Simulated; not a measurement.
**LaSb: geometry relaxation**

LaSb (Fm-3m, 2 atoms in the cell), computed with DFT PBEsol, scalar-relativistic, plane waves, PAW, no spin polarisation.

The structure derives from an entry of the Crystallography Open Database. Figures and captions count atoms from 1; the log counts them from 0 in places.

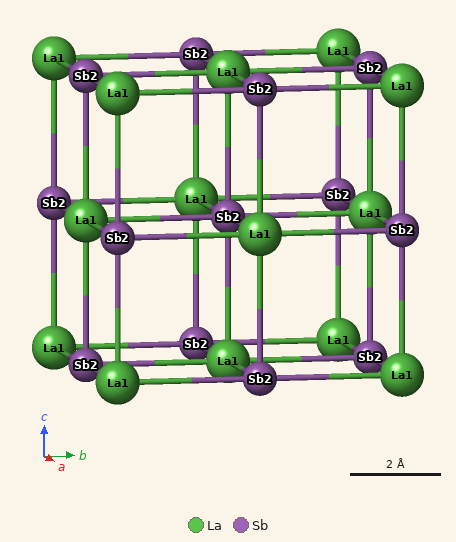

The starting structure (ball-and-stick view of the cell 4 times as large as that of the calculation, set on its symmetry axes, seen slightly off an axis; atoms are numbered from 1 in the order of the input). Near neighbours in the crystal (not all of them lie inside the picture): La has 6 Sb at 3.25 Å; Sb has 6 La at 3.25 Å.

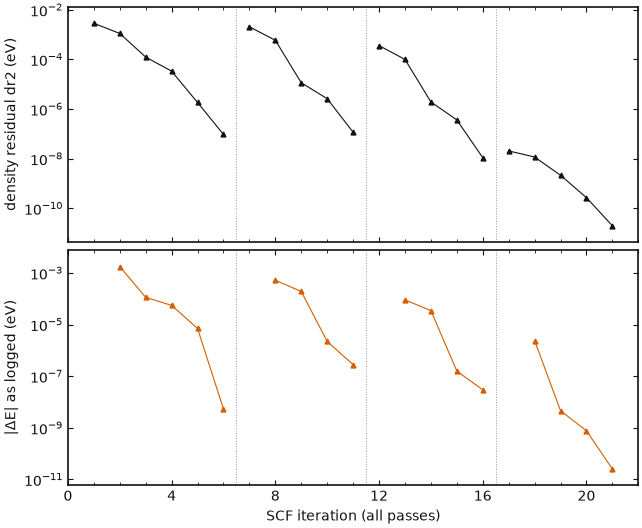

Convergence of the self-consistent field: density residual dr2 and size of the energy change against the SCF iteration. The dotted lines part the SCF passes of the relaxation: geometry steps, rejected trials and re-solves on a re-selected basis. The passes take 6, 5, 5 and 5 iterations.

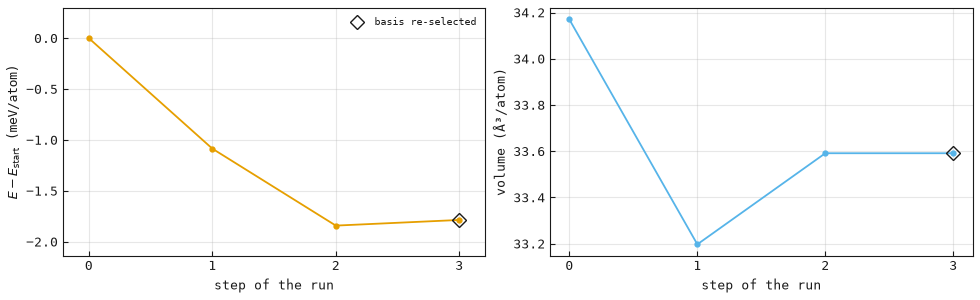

Progress of the relaxation, step by step (the first geometry is step 0 here and step 1 in the log).

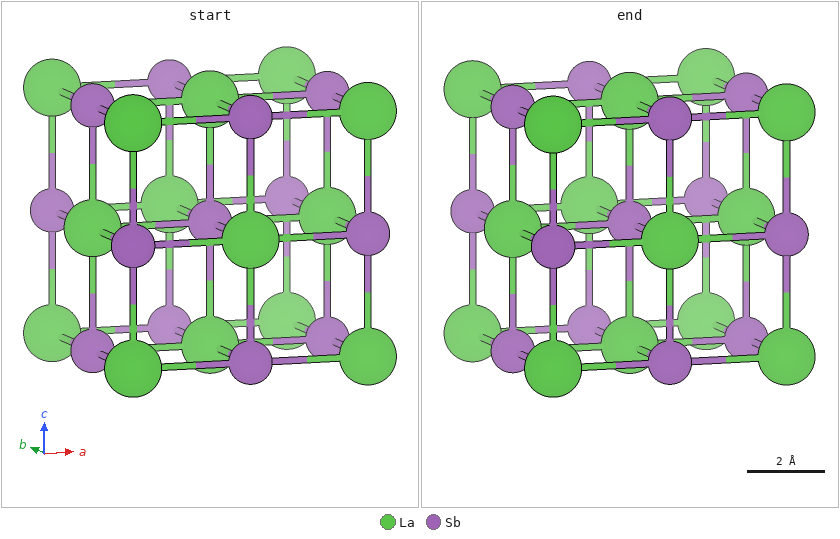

Before (left) and after (right) the relaxation, at one scale (ball-and-stick view of the cell 4 times as large as that of the calculation, set on its symmetry axes, seen slightly off an axis). The atoms keep their places relative to the cell (all moves are under 0.005 Å). The drawn cell changes as follows: a = b = c 6.490 → 6.453 Å (−0.6 %); the volume changes by −1.7 %. Distances before and after: La1–Sb2 3.245 → 3.227 Å. The space group stays Fm-3m (No. 225). The energy falls by 1.8 meV per atom in 2 geometry steps. All forces vanish by symmetry, so only the cell relaxes. Pressure: −0.96 GPa at the start and −0.02 GPa at the end. A last SCF at the same geometry on a re-selected plane-wave basis shifts the energy by +0.1 meV per atom. (Atoms are counted from 1 in the order of the input.)

The input that produced these results follows, with the program's output.

## The input
```yaml
crystal:
  lattice:
    - [0.0, 3.245, 3.245]
    - [3.245, 0.0, 3.245]
    - [3.245, 3.245, 0.0]
  atoms:
    - { symbol: La, position: [0.0, 0.0, 0.0] }
    - { symbol: Sb, position: [0.5, 0.5, 0.5] }
basis:
  ecutwfc: 420
kpoints:
  mp_grid: { grid: [12, 12, 12] }
hamiltonian:
  xc: pbesol
scf:
  occupations: { method: gaussian, width: 0.1 }
output:
  forces: true
  stress: true
  eigenvalues: true
relax:
  adjacent_minimum: "off"
  f_tol: 0.005
  max_steps: 80
  cell: { stress_tol: 0.05 }
```

Command:
```bash
dft run input.yaml --threads 1 --pin off --max-ram 2560MiB --backend cpu --events-out ev --progress --plain --runs-dir out
```

## What the program printed
```
Engine: dft, aarch64-unknown-linux-gnu
Pseudopotentials: kind: paw
Pseudopotential: La, paw, valence charge 11, recommended cutoff 420 eV (normal), La.paw
Pseudopotential: Sb, paw, valence charge 15, recommended cutoff 420 eV (normal), Sb.paw
Functional definition: PBEsol
  exchange = pbesol_x
  correlation = pbesol_c
Crystal: 2 atoms, lattice volume = 68.340 Å³
Basis set: ecut = 420 eV, 1363 PW (Γ), exchange–correlation on 64×64×64 points (8 copies of the dense FFT grid, shifted against one another)
Bands: 17, of which v1, the nominal top of the filled ones, is band 13 counted from 1 (12 counted from 0)
Symmetry: 48 space group operations
Space group: Fm-3m (ITA 225), of the structure as read, at distance tolerance 4.1e-5 Å
k-points: 72 of 1728
Non-local potential: La, projectors of the file, l = 0: 3, l = 1: 2, l = 2: 2, l = 3: 3
Non-local potential: Sb, projectors of the file, l = 0: 2, l = 1: 2, l = 2: 2, l = 3: 2
PAW form: soft (Blöchl's): semilocal exchange-correlation on the pseudo side does not see the compensation charge
PAW frozen core: La, regenerated for the run's functional, and the local potential with it (the file was generated under x = pbe(κ = 0.804, μ = 0.2195149727645171), c = pbe(β = 0.06672455060314922))
PAW frozen core: Sb, regenerated for the run's functional, and the local potential with it (the file was generated under x = pbe(κ = 0.804, μ = 0.2195149727645171), c = pbe(β = 0.06672455060314922))
PAW one-centre angular grid: La, 590 points (default); XC on 64 Gauss nodes
PAW one-centre angular grid: Sb, 590 points (default); XC on 64 Gauss nodes
Initial density: superposition of atomic densities (neutral atoms: chi_scale 0, normalization atom), corrected by the library's trained network
Initial wavefunctions: pseudopotential atomic-orbital guess
Functional: x = pbesol(κ = 0.804, μ = 0.12345679012345678), c = pbesol(β = 0.046)
SCF iter   1: F=—  HF=-12571.870659 eV  |F-HF|=—  |Δ(HF+E_count)|=         —  Δρ=2.07e-3  dr2=2.85e-3  ethr=1.77e-3  ⟨swp⟩=4.8  Hψ=5239  notcnv=0
preconditioner: auto → Kerker (q_TF=auto, 2.322 Å⁻¹)  [metal: Δε(μ)=0.064 eV  Ē_g=10.609 eV  σ=0.100 eV  W_gap=0.35  n_scr=14 (ndim 8)  ℏωp=16.8 eV  f_vac=0.000  D(μ)=0.23/eV (n_scr^D=0)]
SCF iter   2: F=—  HF=-12571.868893 eV  |F-HF|=—  |Δ(HF+E_count)|=   1.77e-3  Δρ=1.34e-3  dr2=1.11e-3  ethr=1.10e-5  ⟨swp⟩=2.5  Hψ=2859  notcnv=0
SCF iter   3: F=—  HF=-12571.868781 eV  |F-HF|=—  |Δ(HF+E_count)|=   1.13e-4  Δρ=4.19e-4  dr2=1.24e-4  ethr=4.28e-6  ⟨swp⟩=2.0  Hψ=2088  notcnv=0
SCF iter   4: F=—  HF=-12571.868725 eV  |F-HF|=—  |Δ(HF+E_count)|=   5.53e-5  Δρ=1.79e-4  dr2=3.34e-5  ethr=4.78e-7  ⟨swp⟩=2.0  Hψ=2086  notcnv=0
SCF iter   5: F=—  HF=-12571.868718 eV  |F-HF|=—  |Δ(HF+E_count)|=   7.07e-6  Δρ=4.06e-5  dr2=1.83e-6  ethr=1.28e-7  ⟨swp⟩=3.0  Hψ=2170  notcnv=0
SCF iter   6: F=-12571.868718 eV  HF=-12571.868718 eV  |F-HF|=5.18e-8  |Δ(HF+E_count)|=   5.38e-9  Δρ=1.17e-5  dr2=9.44e-8  ethr=3.85e-10  ⟨swp⟩=5.6  Hψ=7196  notcnv=0
SCF 1 converged in 6 iterations: F = -12571.868718 eV  dr2 = 9.44e-8
  greatest PAW one-centre occupation: 0.996 electrons in one spin orbital (limit 2), on the Sb atom at site 1 (counted from 0), in its partial waves of l = 2
relax step   1: F+E_penalty+E_count = -12571.86871819 eV  Δ(F+E_penalty+E_count) = +0.000e0 eV  max|allowed force component| = 3.915e-29 eV/Å  Δτ_max = 0.0000 Å  P = -0.957 GPa  Ω = 68.340 Å³  (6 SCF iters, dr2 threshold 1.00e-7 eV, accepted)
Crystal: 2 atoms, lattice volume = 66.395 Å³
Basis set: ecut = 420 eV, 1291 PW (Γ), exchange–correlation on 64×64×64 points (8 copies of the dense FFT grid, shifted against one another)
Initial density: handed on by an earlier stage of this run
Initial wavefunctions: those handed on with the density
iter 1 solved again at ethr=6.67e-6 eV; its pass at ethr=3.10e-3 eV (dr2=1.73e-3 eV) is discarded
SCF iter   1: F=—  HF=-12571.871601 eV  |F-HF|=—  |Δ(HF+E_count)|=         —  Δρ=1.16e-3  dr2=2.06e-3  ethr=6.67e-6  ⟨swp⟩=2.2  Hψ=10383  notcnv=0
preconditioner: auto → Kerker (q_TF=auto, 2.334 Å⁻¹)  [metal: Δε(μ)=0.088 eV  Ē_g=10.623 eV  σ=0.100 eV  W_gap=0.47  n_scr=14 (ndim 8)  ℏωp=17.1 eV  f_vac=0.000  D(μ)=0.23/eV (n_scr^D=0)]
SCF iter   2: F=—  HF=-12571.871081 eV  |F-HF|=—  |Δ(HF+E_count)|=   5.20e-4  Δρ=6.61e-4  dr2=5.90e-4  ethr=6.67e-6  ⟨swp⟩=2.0  Hψ=1474  notcnv=0
SCF iter   3: F=—  HF=-12571.870890 eV  |F-HF|=—  |Δ(HF+E_count)|=   1.91e-4  Δρ=1.09e-4  dr2=1.14e-5  ethr=2.27e-6  ⟨swp⟩=2.0  Hψ=1579  notcnv=0
SCF iter   4: F=—  HF=-12571.870888 eV  |F-HF|=—  |Δ(HF+E_count)|=   2.21e-6  Δρ=4.54e-5  dr2=2.61e-6  ethr=4.39e-8  ⟨swp⟩=2.2  Hψ=1858  notcnv=0
SCF iter   5: F=-12571.870888 eV  HF=-12571.870888 eV  |F-HF|=3.62e-8  |Δ(HF+E_count)|=   2.81e-7  Δρ=1.37e-5  dr2=1.16e-7  ethr=7.69e-10  ⟨swp⟩=5.2  Hψ=7389  notcnv=0
SCF 2 converged in 5 iterations: F = -12571.870888 eV  dr2 = 1.16e-7
relax step   2: F+E_penalty+E_count = -12571.87088774 eV  Δ(F+E_penalty+E_count) = -2.170e-3 eV  max|allowed force component| = 2.764e-29 eV/Å  Δτ_max = 0.0000 Å  P = +0.671 GPa  Ω = 66.395 Å³  energy of the carried Pulay correction = +1.871e-4 eV  (5 SCF iters, dr2 threshold 2.00e-7 eV, accepted)
Crystal: 2 atoms, lattice volume = 67.183 Å³
iter 1 solved again at ethr=5.22e-7 eV; its pass at ethr=3.10e-3 eV (dr2=1.36e-4 eV) is discarded
SCF iter   1: F=—  HF=-12571.872525 eV  |F-HF|=—  |Δ(HF+E_count)|=         —  Δρ=4.75e-4  dr2=3.60e-4  ethr=5.22e-7  ⟨swp⟩=3.1  Hψ=10708  notcnv=0
eigensolver tolerance schedule calibrated: the retry pair's looser diagonalisation under-reported the residual by θ = 0.62 (0.17/decade); ethr = c·dr2/N_el runs at the constant in force after the calibration composes with the one it found (an armed cap, an earlier calibration), c = 3.7e-2
preconditioner: auto → Kerker (q_TF=auto, 2.329 Å⁻¹)  [metal: Δε(μ)=0.085 eV  Ē_g=10.617 eV  σ=0.100 eV  W_gap=0.45  n_scr=14 (ndim 8)  ℏωp=17.0 eV  f_vac=0.000  D(μ)=0.23/eV (n_scr^D=0)]
SCF iter   2: F=—  HF=-12571.872435 eV  |F-HF|=—  |Δ(HF+E_count)|=   9.02e-5  Δρ=2.68e-4  dr2=9.99e-5  ethr=5.08e-7  ⟨swp⟩=2.0  Hψ=1512  notcnv=0
SCF iter   3: F=—  HF=-12571.872400 eV  |F-HF|=—  |Δ(HF+E_count)|=   3.47e-5  Δρ=4.45e-5  dr2=1.93e-6  ethr=1.41e-7  ⟨swp⟩=3.2  Hψ=2325  notcnv=0
SCF iter   4: F=—  HF=-12571.872400 eV  |F-HF|=—  |Δ(HF+E_count)|=   1.58e-7  Δρ=1.69e-5  dr2=3.63e-7  ethr=2.82e-10  ⟨swp⟩=7.3  Hψ=6538  notcnv=0
SCF iter   5: F=-12571.872400 eV  HF=-12571.872400 eV  |F-HF|=7.28e-11  |Δ(HF+E_count)|=   2.97e-8  Δρ=3.74e-6  dr2=1.09e-8  ethr=2.82e-10  ⟨swp⟩=5.5  Hψ=5662  notcnv=0
SCF 3 converged in 5 iterations: F = -12571.872400 eV  dr2 = 1.09e-8
relax step   3: F+E_penalty+E_count = -12571.87240010 eV  Δ(F+E_penalty+E_count) = -1.512e-3 eV  max|allowed force component| = 2.774e-29 eV/Å  Δτ_max = 0.0000 Å  P = -0.018 GPa  Ω = 67.183 Å³  energy of the carried Pulay correction = +1.107e-4 eV  (5 SCF iters, dr2 threshold 2.00e-7 eV, accepted)
Initial wavefunctions: pseudopotential atomic-orbital guess (no wavefunctions were taken with the density)
iter 1 solved again at ethr=9.46e-7 eV; its pass at ethr=3.10e-3 eV (dr2=2.46e-4 eV) is discarded
SCF iter   1: F=—  HF=-12571.872291 eV  |F-HF|=—  |Δ(HF+E_count)|=         —  Δρ=1.16e-5  dr2=2.05e-8  ethr=9.46e-7  ⟨swp⟩=3.0  Hψ=9172  notcnv=0
eigensolver tolerance schedule: the retry pair's looser diagonalisation over-reported the residual by 12024.53 of it (diagonalisation noise at an unbounded share of the residual, at the tolerance the schedule requests for it); recorded, not acted on — ethr = c·dr2/N_el stays at c = 1.0e-1
preconditioner: auto → Kerker (q_TF=auto, 2.329 Å⁻¹)  [metal: Δε(μ)=0.087 eV  Ē_g=10.613 eV  σ=0.100 eV  W_gap=0.46  n_scr=14 (ndim 8)  ℏωp=17.0 eV  f_vac=0.000  D(μ)=0.23/eV (n_scr^D=0)]
SCF iter   2: F=—  HF=-12571.872289 eV  |F-HF|=—  |Δ(HF+E_count)|=   2.39e-6  Δρ=6.63e-6  dr2=1.16e-8  ethr=7.87e-11  ⟨swp⟩=3.3  Hψ=3106  notcnv=0
SCF iter   3: F=—  HF=-12571.872289 eV  |F-HF|=—  |Δ(HF+E_count)|=   4.61e-9  Δρ=2.22e-6  dr2=2.13e-9  ethr=4.48e-11  ⟨swp⟩=2.0  Hψ=1520  notcnv=0
SCF iter   4: F=—  HF=-12571.872289 eV  |F-HF|=—  |Δ(HF+E_count)|=  7.71e-10  Δρ=4.79e-7  dr2=2.67e-10  ethr=8.19e-12  ⟨swp⟩=2.0  Hψ=1527  notcnv=0
SCF iter   5: F=-12571.872289 eV  HF=-12571.872289 eV  |F-HF|=1.82e-11  |Δ(HF+E_count)|=  2.55e-11  Δρ=1.20e-7  dr2=1.96e-11  ethr=1.00e-12  ⟨swp⟩=5.4  Hψ=6841  notcnv=0
SCF 4 converged in 5 iterations: F = -12571.872289 eV  dr2 = 1.96e-11
relax step   4: F+E_penalty+E_count = -12571.87228887 eV  Δ(F+E_penalty+E_count) = +1.112e-4 eV  max|allowed force component| = 1.081e-29 eV/Å  Δτ_max = 0.0000 Å  P = -0.018 GPa  Ω = 67.183 Å³  stress off target by 1.76e-2 GPa  SCF on the basis re-selected at this cell (its energy is not comparable with the rows above)  (5 SCF iters)
basis re-selected at this cell: Δ(F+E_penalty+E_count) = +1.112e-4 eV, ΔP = +0.001 GPa vs the last step (what re-selecting the basis moved, of the pressure what is left beyond the Pulay correction that the steps carried, after the strain that the cell walked since its last selection, with what the two solves' SCF thresholds leave and, on support functions, any second-order correction that the steps lacked; it is no measure of the basis error at this ecutwfc). This SCF's stress stands 1.76e-2 GPa from its target on what of the cell is left free (relax.cell.stress_tol is 5.00e-2 GPa) and its largest allowed force component is 1.08e-29 eV/Å (relax.f_tol is 5.00e-3 eV/Å): within both
SCF converged after 5 iterations
Free energy (F): -12571.872289 eV
Harris-Foulkes:  -12571.872289 eV  (|F-HF|=1.82e-11)
Internal energy: -12571.871146 eV  (E = F + TS)
E sigma→0 (E₀):  -12571.871718 eV
Entropy (-TS):   -0.001142 eV (-0.571 meV/atom)
Fermi energy:    9.732578 eV
--- Per-component energies (eV) ---
  E_band       = -210.303056
  E_kinetic    = 400.251841
  E_local      = -2048.964269  (includes V_loc(G=0)·N_el)
  E_nonlocal   = 462.449670
  E_hartree    = 891.259161
  E_xc         = -276.103257
  E_vxc        = -244.268072  (∫ρ·V_xc dr)
  E_paw        = -9830.134922  (= ΣΔE_a)
  E_vpaw       = -562.290520  (= ΣTr[D̂ρ^β])
  E_aug_tail   = -0.000002  (compensation charges beyond the density's cutoff)
  E_ewald      = -2171.130735
  E_core_change = 0.501366  (= ΣΔE_core)
  E_smearing   = -0.001142  (= −TS)
  E_closure    = 0.000000  (closes the sum)
  Σ components = -12571.872289   (vs F -12571.872289, Δ=0.00e0)
--- Forces (eV/Å), atoms counted from 1 ---
  atom   1  La    -0.00000000    -0.00000000     0.00000000
  atom   2  Sb     0.00000000     0.00000000     0.00000000
  max |Σ_I F_I| component: 2.04e-29 eV/Å
--- Stress (GPa, compression-positive) ---
       -0.017556      -0.000000      -0.000000
       -0.000000      -0.017556      -0.000000
       -0.000000      -0.000000      -0.017556
  P = ⅓ Tr σ = -0.0176 GPa (-0.176 kbar)
--- Band table (eV; the first three rows and the last of 72) ---
  k-point 0: bands = ["-22.7074", "-17.8894", "-17.8894", "-17.8592", "-17.8592", "-17.8592", "-6.3123", "-6.3123", "-6.3123", "0.7076", "9.9367", "9.9367", "9.9367", "10.9796", "10.9796", "10.9796", "11.6805"]
  k-point 1: bands = ["-22.7061", "-17.8895", "-17.8895", "-17.8591", "-17.8591", "-17.8591", "-6.3395", "-6.3127", "-6.3127", "0.7868", "9.5226", "9.6802", "9.6802", "11.0211", "11.0698", "11.0698", "11.7603"]
  k-point 2: bands = ["-22.7023", "-17.8899", "-17.8899", "-17.8590", "-17.8587", "-17.8587", "-6.4119", "-6.3136", "-6.3136", "1.0092", "8.7060", "9.1895", "9.1895", "11.0554", "11.2726", "11.2726", "11.8912"]
  k-point 71: bands = ["-22.6842", "-17.8900", "-17.8821", "-17.8580", "-17.8580", "-17.8558", "-6.4995", "-6.4995", "-6.4334", "1.5997", "7.9366", "8.3231", "8.3231", "11.4436", "11.4436", "11.9130", "11.9130"]
--- Relaxed structure (3 steps of the walk, 3 accepted, 1 SCFs on fresh bases) ---
  F+E_penalty+E_count = -12571.87228887 eV   max|allowed force component| = 1.081e-29 eV/Å   (the final SCF, on the basis selected at the relaxed cell)
  cell:  # Å, volume = 67.1829 Å³
    - [1.6051045454709068e-33, 3.226583402882603, 3.226583402882603]
    - [3.226583402882603, 4.0762976263164716e-34, 3.226583402882603]
    - [3.226583402882603, 3.226583402882603, 1.961780587773598e-33]
  atoms:
    - { symbol: La, position: [-1.143737287203798e-35, -1.236472742993688e-36, 1.1128254686300504e-35] }
    - { symbol: Sb, position: [0.5, 0.5, 0.5] }
```

## Trajectory as extended XYZ (Å, eV, eV/Å), 4 frames, from step=1 to step=4
```
2
Lattice="0.0000 3.2450 3.2450 3.2450 0.0000 3.2450 3.2450 3.2450 0.0000" Properties=species:S:1:pos:R:3:forces:R:3 step=1 energy=-12571.86872 pressure_GPa=-0.96
La    0.0000    0.0000    0.0000    0.0000   0.0000   0.0000
Sb    3.2450    3.2450    3.2450    0.0000   0.0000   0.0000
2
Lattice="0.0000 3.2139 3.2139 3.2139 0.0000 3.2139 3.2139 3.2139 0.0000" Properties=species:S:1:pos:R:3:forces:R:3 step=2 energy=-12571.87089 pressure_GPa=0.67
La    0.0000    0.0000    0.0000    0.0000   0.0000   0.0000
Sb    3.2139    3.2139    3.2139    0.0000   0.0000   0.0000
2
Lattice="0.0000 3.2266 3.2266 3.2266 0.0000 3.2266 3.2266 3.2266 0.0000" Properties=species:S:1:pos:R:3:forces:R:3 step=3 energy=-12571.87240 pressure_GPa=-0.02
La    0.0000    0.0000    0.0000    0.0000   0.0000   0.0000
Sb    3.2266    3.2266    3.2266    0.0000   0.0000   0.0000
2
Lattice="0.0000 3.2266 3.2266 3.2266 0.0000 3.2266 3.2266 3.2266 0.0000" Properties=species:S:1:pos:R:3:forces:R:3 step=4 energy=-12571.87229 pressure_GPa=-0.02
La    0.0000    0.0000    0.0000    0.0000   0.0000   0.0000
Sb    3.2266    3.2266    3.2266    0.0000   0.0000   0.0000
```

## Summary

| quantity | value |
| --- | --- |
| outcome | converged |
| space group (tolerance 0.01 Å) | Fm-3m (225) |
| electrons treated | 26 |
| free energy | −12571.8723 eV |
| Fermi energy | 9.733 eV |
| gap on the k-point mesh | none (metallic) |
| pressure | −0.02 GPa |
| final volume | 67.18 Å³ |
| largest force (length of the vector) at the end | under 0.001 eV/Å |
| final cell | a = 4.563 Å, b = 4.563 Å, c = 4.563 Å, α = 60.00°, β = 60.00°, γ = 60.00° |
| hardware | 1 thread of Arm Neoverse V1, 24 GiB of memory available, shared host |
| wall time | 25 s |
| peak memory | 0.4 GiB |
